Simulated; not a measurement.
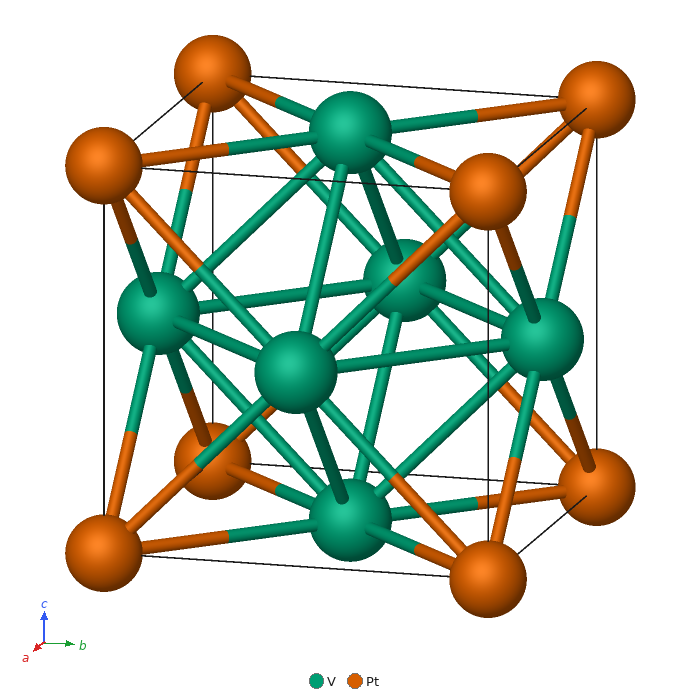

The figure gives a ball-and-stick picture of the atoms, viewed slightly off an axis. Thin lines show the conventional unit cell, with boundary atoms drawn in all their periodic places.

What can be read from this drawing?

Its composition is V3Pt. The space group is Pm-3m (No. 221); the lattice is primitive cubic. Among the common structure types it is Cu₃Au (L1₂) type. It has 4 atoms to the cell (3 V, 1 Pt). V is linked to eight V and four Pt in a cuboctahedral arrangement. The Pt atoms are each bonded to twelve V in a cuboctahedral arrangement. The bonds build a three-dimensional framework.

The structure was taken from a structure as deposited in the Crystallography Open Database. The cell was then strained or its atoms displaced on purpose. It was the input of a calculation with the program.

At this level of theory the cell isn't at rest (stretched, at -16 GPa), so its distances can differ from those at equilibrium, the more so the softer the solid.

Time and hardware: the PBEsol single point behind this (4 atoms in its input) took 9.4 s (wall time) on one thread (processor not recorded). The program was a development build.
